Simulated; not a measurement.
# Ba2LuSbO6: what the electrons do

Space group Fm-3m. The cell comes from a database of computed structures, not from a measurement.

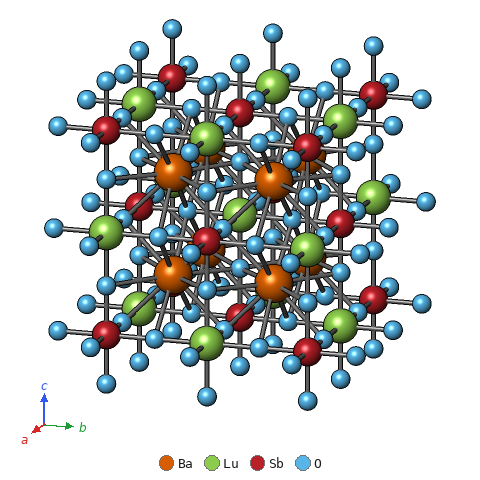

The conventional cell.

Input

```
crystal:
  lattice:
    - [0.0, 4.21352, 4.21352]
    - [4.21352, 0.0, 4.21352]
    - [4.21352, 4.21352, 0.0]
  atoms:
    - { symbol: Ba, position: [0.75, 0.75, 0.75] }
    - { symbol: Ba, position: [0.25, 0.25, 0.25] }
    - { symbol: Lu, position: [0.5, 0.5, 0.5] }
    - { symbol: Sb, position: [0.0, 0.0, 0.0] }
    - { symbol: O, position: [0.76029, 0.76029, 0.23971] }
    - { symbol: O, position: [0.23971, 0.76029, 0.23971] }
    - { symbol: O, position: [0.76029, 0.23971, 0.23971] }
    - { symbol: O, position: [0.23971, 0.23971, 0.76029] }
    - { symbol: O, position: [0.76029, 0.23971, 0.76029] }
    - { symbol: O, position: [0.23971, 0.76029, 0.76029] }
basis:
  ecutwfc: 420
  fft_grid_basis: typed
kpoints:
  mp_grid: { grid: [6, 6, 6] }
hamiltonian:
  xc: pbe
scf:
  occupations: { method: gaussian, width: 0.05 }
output:
  forces: true
  stress: true
  eigenvalues: true
  bader: true
  write_density: true
  volumetric_format: npy
  elf: true
```

Run with:

```sh
dft run input.yaml --threads 2 --pin off --max-ram 4096MiB --backend cpu --events-out ev --progress --plain --runs-dir out
```

The picture shows the conventional cell (a = 8.43 Å, b = 8.43 Å, c = 8.43 Å, α = 90.00°, β = 90.00°, γ = 90.00°).

The calculation used DFT PBE, scalar-relativistic, plane waves, PAW.

Core electrons are frozen (PAW), so the maps are meaningful between the atoms, not at the nuclei.

## 1. Bonding charge

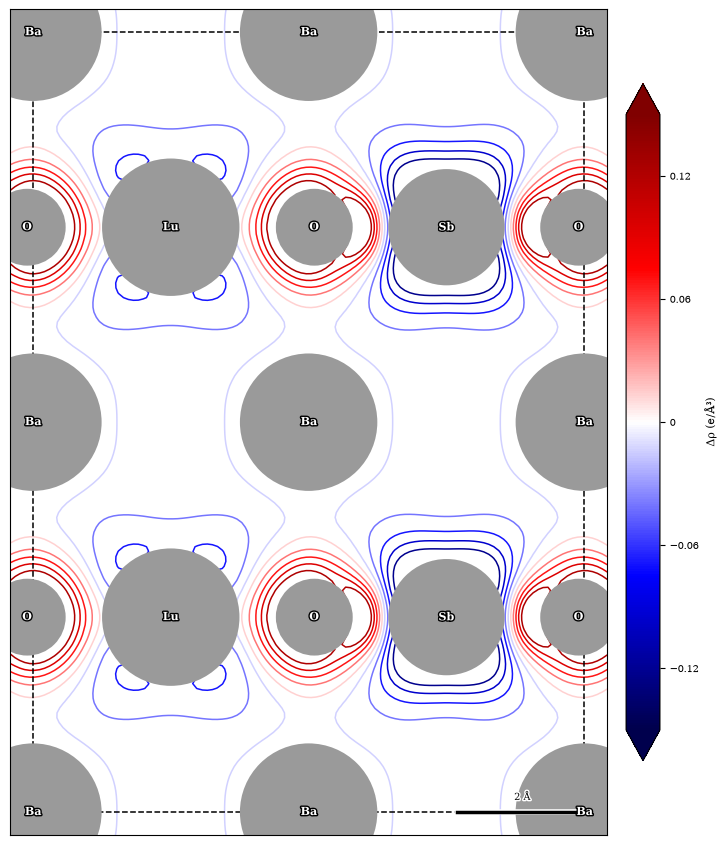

Deformation density (self-consistent density less superposed neutral spherical atoms): a map on the (011) plane of the conventional cell, with grey discs over the atomic cores. Cores are masked to 1.0 Å (Ba), 1.0 Å (Lu), 0.9 Å (Sb) and 0.6 Å (O).

Read the map: where is density gained and where lost?

O–Sb (2.02 Å): Δρ is +0.03 e/Å³ at the midpoint (close to a masked core, so read it with care). Lu–O (2.19 Å): Δρ is +0.016 e/Å³ at the midpoint (close to a masked core, so read it with care). Ba–O (2.98 Å): Δρ is about zero at the midpoint, so little or no bond charge builds up halfway. Over the whole cell, outside the masked cores, the largest gain, 0.2 e/Å³, lies 0.7 Å from an oxygen nucleus and 1.3 Å from an antimony one, and the largest loss lies at the edge of the masked core of Sb. In all about 0.28 e an atom is rearranged against the free atoms. Bader charges: Ba +1.54, Lu +2.13, Sb +2.85 and O −1.34 e.

## 2. States by energy

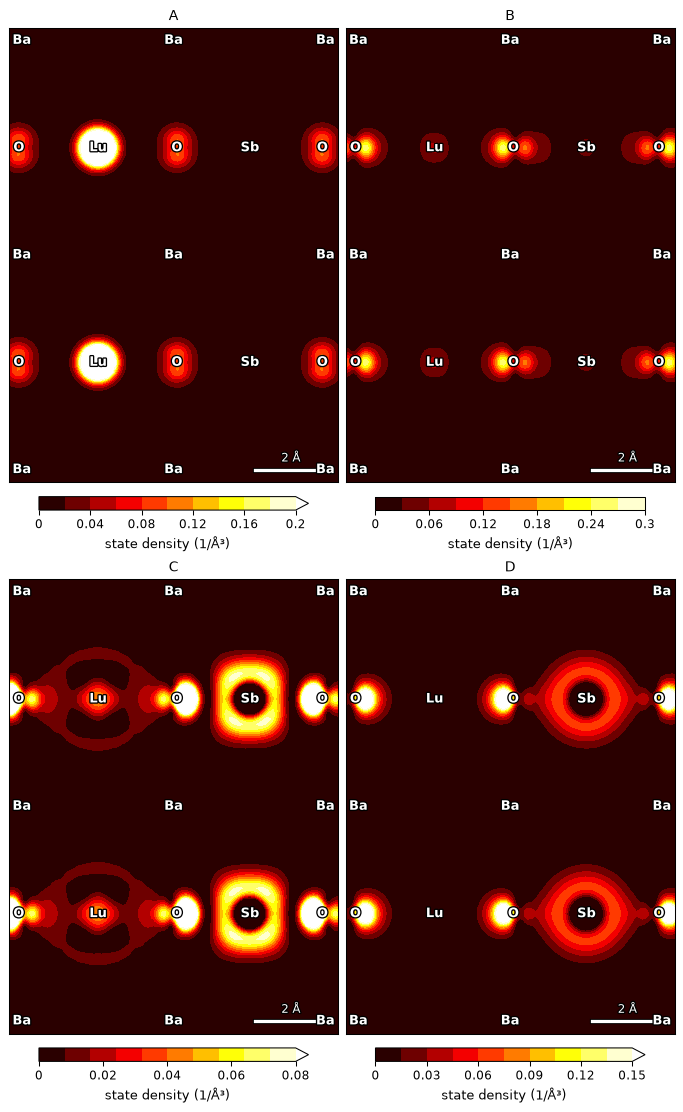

Ba2LuSbO6: densities of the states in four energy windows, on the (011) plane of the conventional cell.

The windows, about the valence-band maximum, are −7.9 to −7.1 eV, −4.8 to −3.6 eV, −3.2 to 0.0 eV and +3.3 to +3.9 eV. Which panel shows which?

Panel A: −3.2 to 0.0 eV, the whole upper valence band, mainly O 2p (60 %) and Lu 4f (35 %) (semilocal functionals place f levels too near the Fermi level).
Panel B: −4.8 to −3.6 eV, a separate group of bands, mainly O 2p (70 %) and Sb 5p (15 %).
Panel C: +3.3 to +3.9 eV, the bottom of the conduction band, mainly O 2p (30 %), Sb 5s (30 %) and O 2s (15 %).
Panel D: −7.9 to −7.1 eV, a separate group of bands, mainly O 2p (45 %), Sb 5s (35 %) and O 2s (15 %).
The characters are Löwdin shares on a minimal set of atomic orbitals.

## 3. Doping

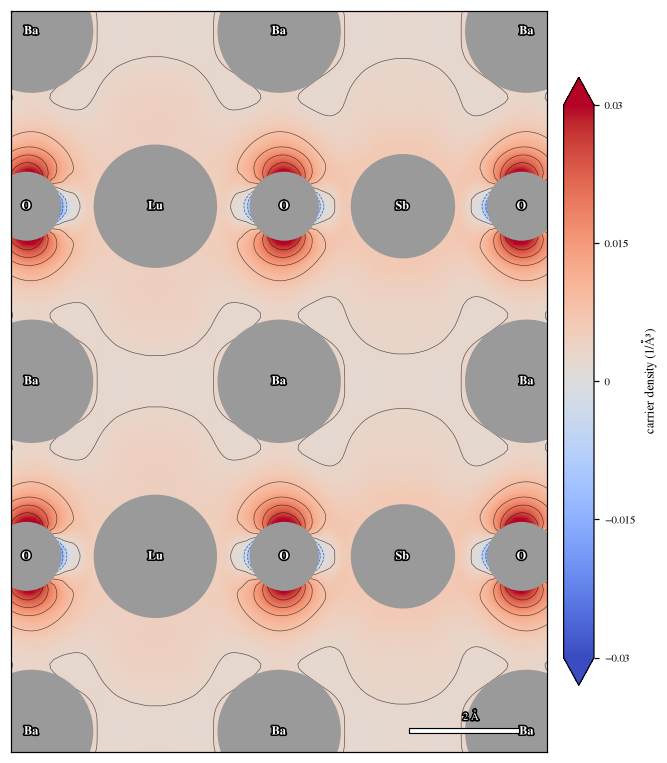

Where the hole sits when 0.5 electron is taken from the 10-atom cell of the calculation (uniform compensating background, atoms fixed); the change of density for each carrier, counted positive where the carrier is: a map on the (110) plane of the conventional cell, with grey discs over the atomic cores. Cores are masked to 1.0 Å (Ba), 1.0 Å (Lu), 0.9 Å (Sb) and 0.6 Å (O).

On which atoms does the carrier sit?

Summed over atomic cells sized by the Bader volumes, the hole divides as O about 70 %, Ba about 20 %, Lu little and Sb little; the most favoured element is O, which fills 55 % of the volume.
- Over the whole cell, outside the cores, it is densest at the edge of the masked core of O.
- The counter-flow of charge adds up to under 0.1 e for each carrier.
- These are shares of the net change, screening included; the states that take the carrier can be more concentrated.

## 4. Moving an atom

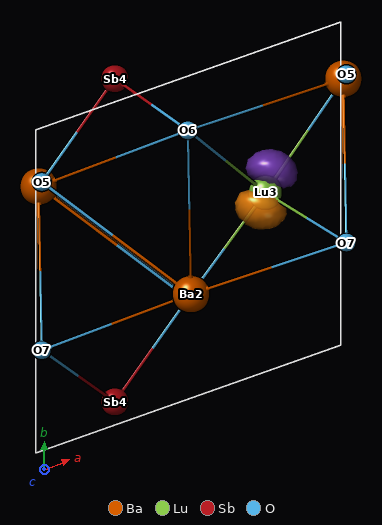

Ba2LuSbO6: one atom of the 10-atom cell (and its periodic copies) was moved a little. Density after less density before, orange at +3 and purple at −3 e/Å³, seen along the c axis; cell a = 5.96 Å, b = 5.96 Å, c = 5.96 Å, α = 60.00°, β = 60.00°, γ = 60.00°. The lobes lie largely inside the PAW sphere, where the density is a smoothed one.

Which atom moved, and which way?

Lu3 moved towards the orange lobe, downwards in the picture. In the run the shift was 0.10 Å roughly along [−1 −2 2] in the axes of the cell drawn.

How much does the computed force on the atom change?

The force on it changes by 1.52 eV/Å along the move, against it: a stiffness of about 15 eV/Å² for this sublattice shift.

## 5. Putting it together

The hole favours O (70 % of it on 55 % of the volume), in line with the top of the valence band, which is mainly O 2p. A carrier enters the states at the band edge, and screening then spreads part of it over the cell.

Timing: 4 timed runs behind this (inputs of 10 atoms) took 7.1 s to 1.8 min of wall time each, on 2 threads of Intel Xeon Platinum 8375C (Ice Lake). The hosts were shared with other jobs. The program was a development build.
